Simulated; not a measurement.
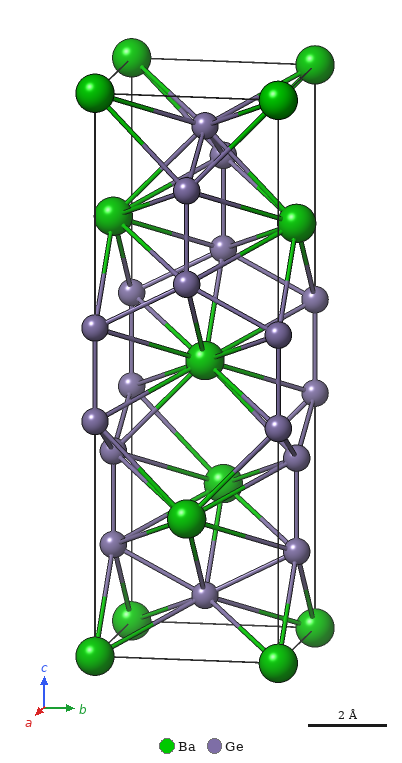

Ball-and-stick representation of a periodic structure, projected slightly off an axis. Lines trace the edges of the conventional unit cell. Cell: a = 4.80 Å, b = 4.80 Å, c = 14.72 Å, α = 90.00°, β = 90.00°, γ = 90.00°.

The initial geometry was a structure as deposited in the Crystallography Open Database. Earlier steps of the study may have refined or changed the cell and positions. The program was used for an electronic-structure calculation on it.

> What structure is drawn here?

Its composition is BaGe₂. Space group I4_1/amd (No. 141), lattice body-centred tetragonal. Counting shared atoms by their share gives 4 Ba, 8 Ge, or 12 atoms. About every Ba there are twelve Ge at about 3.4 to 3.6 Å. Around each Ge lie six Ba and three Ge (about 3.4 to 3.6 Å to Ba, 2.4 to 2.7 Å to Ge). The bonds build a three-dimensional framework.

Computational set-up: unnamed code, DFT r2SCAN, scalar-relativistic, plane waves, PAW, plane waves to 500 eV, k-points about 0.19 Å⁻¹ apart, Gaussian smearing of 0.1 eV, no spin polarisation.

> Classify it as metallic or gapped, with the value.

No gap: in this calculation bands cross the Fermi level.

> What are the atomic charges by Bader's partition?

Ba +1.25 e; Ge -0.62 e.

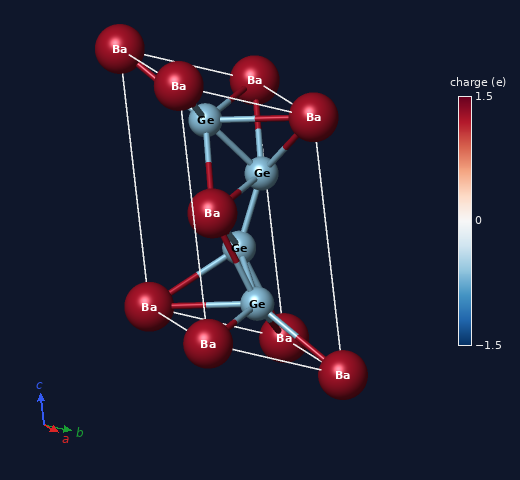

The atoms coloured by those charges. The run's cell of 6 atoms is drawn in a reduced setting, so axes and origin can differ from the first picture.

> Is this the optimised geometry for these settings?

Yes. All forces vanish to within 0.01 eV/Å. The pressure is 0.0 GPa, close to zero.

Time and hardware: the r2SCAN single point behind this (6 atoms in its input) needed 6.4 min (wall time) on one thread (processor not recorded). The program was a development build.
